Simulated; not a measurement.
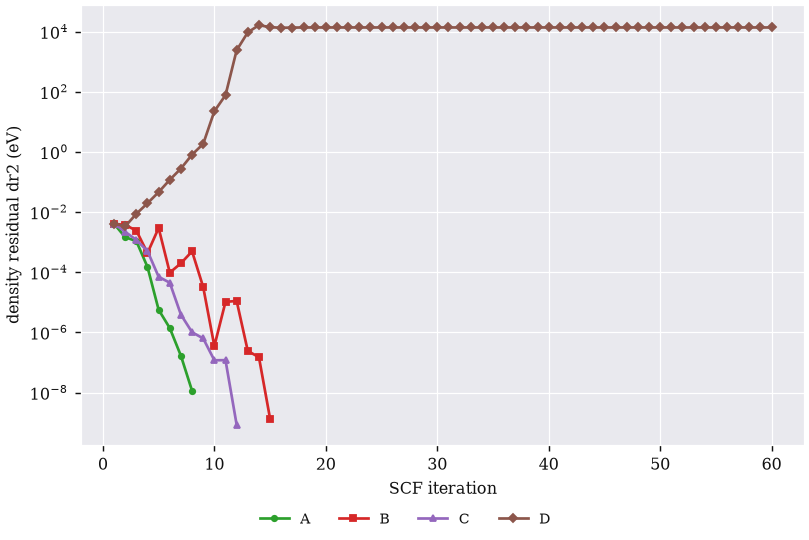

The same cell was run with different SCF settings; each curve is one run.
System: LuTe (Fm-3m, 2 atoms in the cell).
Method: DFT, PBEsol, PAW, plane waves, scalar-relativistic; cutoff 420 eV, 6×6×6 k-mesh, Fermi–Dirac smearing of 0.05 eV.
All start from atomic densities corrected by a trained network.

A: default SCF settings
B: Anderson, beta 0.02, history 12, no preconditioner
C: Broyden, beta 0.3, preconditioner kerker
D: linear mixing, beta 0.7, no preconditioner

Q: Which runs converged, and in how many iterations?

A: Run A converged in 8 iterations. Run C converged in 12 iterations. Run B converged in 15 iterations. Run D stopped unconverged after 60 (the residual grew by about 7 orders of magnitude and ended in a two-step oscillation of the energy, not drawn).

Q: Which setting needs the fewest iterations here?

A: Run A (default SCF settings), with 8 against 12 for the next.

The converged runs agree in energy within 1 meV per atom.

Cost: 4 timed runs behind this (inputs of 2 atoms; 1 unconverged or failed) lasted 1.1 to 32 s of wall time each, on 2 threads of Arm Neoverse V2. The hosts were shared, and the program was a development build.
